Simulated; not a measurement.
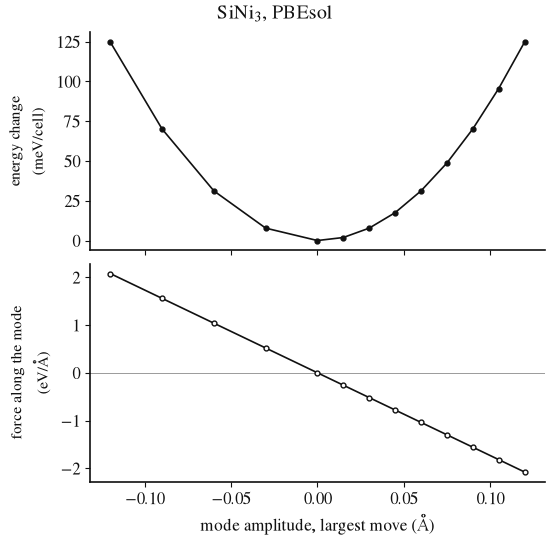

The figure shows the energy change and force along the mode against mode amplitude for SiNi₃, space group Pm-3m (No. 221).

The given structure:
```yaml
crystal:
  lattice:
    - [3.46125, 0.00000, 0.00000]
    - [0.00000, 3.46125, 0.00000]
    - [0.00000, 0.00000, 6.92249]
  atoms:
    - { symbol: Si, position: [0.00000, 0.00000, 0.50000] }
    - { symbol: Si, position: [0.00000, 0.00000, 0.00000] }
    - { symbol: Ni, position: [0.00000, 0.50000, 0.25000] }
    - { symbol: Ni, position: [0.00000, 0.50000, 0.75000] }
    - { symbol: Ni, position: [0.50000, 0.00000, 0.25000] }
    - { symbol: Ni, position: [0.50000, 0.00000, 0.75000] }
    - { symbol: Ni, position: [0.50000, 0.50000, 0.00000] }
    - { symbol: Ni, position: [0.50000, 0.50000, 0.50000] }
```

Displacement pattern for amplitude 1 (x, y, z for each atom, in the order of the cell):
```
atom      x      y     z
 Si1   0.00   0.00  0.00
 Si2   0.00   0.00  0.00
 Ni3  -0.44  -0.90  0.00
 Ni4   0.44   0.90  0.00
 Ni5  -0.63  -0.63  0.00
 Ni6   0.63   0.63  0.00
 Ni7   0.00   0.00  0.00
 Ni8   0.00   0.00  0.00
```

How it was computed, with an electronic-structure code: a normal mode of the cell frozen into a crystal at growing amplitude, by plane-wave density functional theory with PAW datasets, free energies less that of the undisturbed cell; scalar-relativistic. Level: PBEsol, no spin polarisation.

wave cutoff 420 eV; k mesh 14×14×8; occupations Gaussian; smearing width 0.15 eV; k shift (0, 0, 0) (mesh steps); start relaxed.

The points at mode amplitude −0.09, −0.03, 0.06 and 0.12 follow from computed ones by symmetry.

### Is the given structure stable along this path?

Yes: the energy rises on both sides of the starting structure, which is therefore a minimum along this path.

### Read off the course of the force along the mode.

It falls from 2.08 eV/Å at mode amplitude −0.120 Å to −2.08 eV/Å at 0.120 Å, and changes sign near 0.000 Å.

### What does the calculation give for the harmonic force constant k (E = k x²/2 near the start)?

17.3 eV/Å².

### What does the calculation give for the phonon wavenumber?

150 cm⁻¹.

Keep in mind: no spin polarisation, a magnetic state may lie lower.

Time and hardware: 9 of the runs behind this (PBEsol single point; inputs of 8 atoms) took 22 to 62 s of wall time each (median 47 s), on 2 threads of Intel Xeon Platinum 8488C (Sapphire Rapids). Launch command: `dft run input.yaml --threads 2 --pin off --max-ram 5120MiB --backend cpu --events-out ev --progress --plain --runs-dir out`. The hosts were shared, and the program was a development build.
